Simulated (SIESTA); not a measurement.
System: WS₂ (space group P6_3/mmc).

Calculation (SIESTA 5.4.2): DFT in numerical atomic orbitals with pseudopotentials, no spin polarisation; energies at scaled volumes of the given cell, shape and fractions fixed, counted from the fit's minimum, third-order Birch-Murnaghan fit. All runs: no spin polarisation.

- k mesh: 7×7×2
- occupations: Fermi–Dirac
- smearing width: 0.05 eV

Settings that differ: vdW-DF-cx: potentials PseudoDojo-0.4-standard, converted-to-PSML; PBE + D3(BJ): potentials PseudoDojo-0.4-standard, converted-to-PSML; PBE: potentials SG15-1.2,-converted-to-PSML or-PseudoDojo-by-element.

What does the calculation give for the energy against volume, with one curve for each functional? The cases: vdW-DF-cx; PBE + D3(BJ); PBE.

The fitted equilibrium volumes, smallest first, are PBE 17.412, PBE + D3(BJ) 18.406, vdW-DF-cx 18.458 Å³/atom. The fitted bulk moduli, smallest first, are PBE + D3(BJ) 161.0, vdW-DF-cx 161.9, PBE 188.6 GPa.

vdW-DF-cx:
```json
{"volume (Å³/atom)": "17.15", "energy (meV/atom)": "53.43"}
{"volume (Å³/atom)": "17.52", "energy (meV/atom)": "26.74"}
{"volume (Å³/atom)": "17.88", "energy (meV/atom)": "9.68"}
{"volume (Å³/atom)": "18.25", "energy (meV/atom)": "1.27"}
{"volume (Å³/atom)": "18.61", "energy (meV/atom)": "0.61"}
{"volume (Å³/atom)": "18.97", "energy (meV/atom)": "6.96"}
{"volume (Å³/atom)": "19.34", "energy (meV/atom)": "19.56"}
```

PBE + D3(BJ):
```json
{"volume (Å³/atom)": "17.15", "energy (meV/atom)": "48.85"}
{"volume (Å³/atom)": "17.52", "energy (meV/atom)": "23.66"}
{"volume (Å³/atom)": "17.88", "energy (meV/atom)": "7.95"}
{"volume (Å³/atom)": "18.25", "energy (meV/atom)": "0.72"}
{"volume (Å³/atom)": "18.61", "energy (meV/atom)": "1.11"}
{"volume (Å³/atom)": "18.97", "energy (meV/atom)": "8.37"}
{"volume (Å³/atom)": "19.34", "energy (meV/atom)": "21.78"}
```

PBE:
```json
{"volume (Å³/atom)": "17.15", "energy (meV/atom)": "2"}
{"volume (Å³/atom)": "17.52", "energy (meV/atom)": "0"}
{"volume (Å³/atom)": "17.88", "energy (meV/atom)": "7"}
{"volume (Å³/atom)": "18.25", "energy (meV/atom)": "21"}
{"volume (Å³/atom)": "18.61", "energy (meV/atom)": "42"}
{"volume (Å³/atom)": "18.97", "energy (meV/atom)": "70"}
{"volume (Å³/atom)": "19.34", "energy (meV/atom)": "102"}
```

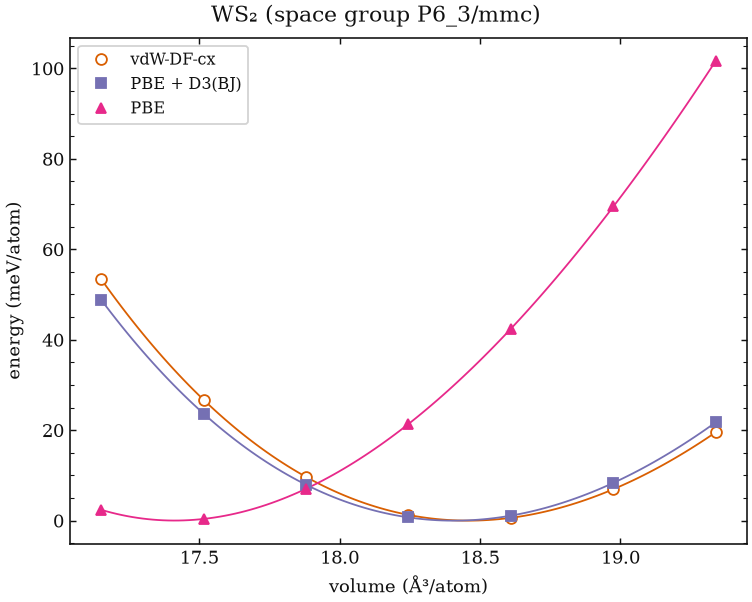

Caveats: mulliken charges mean little with such far-reaching orbitals (PBE + D3(BJ), PBE); short basis over semicore shells (vdW-DF-cx, PBE + D3(BJ)); the atomic fractions, and in a volume scan the shape, are frozen while scaling, which makes layered, chain and framework solids too stiff.

Wall times with 6 atoms in the input: PBE single point (7 runs), 80 to 87 s each; PBE+D3(BJ) single point (7 runs), 76 to 91 s each; PBE equation of state, 9.7 min; PBE+D3(BJ) equation of state, 9.8 min; vdW-DF-cx equation of state, 14 min. They ran on one thread of Arm Neoverse V2. Each time covers all that its run computed. The hosts were shared with other jobs, which can slow a run.
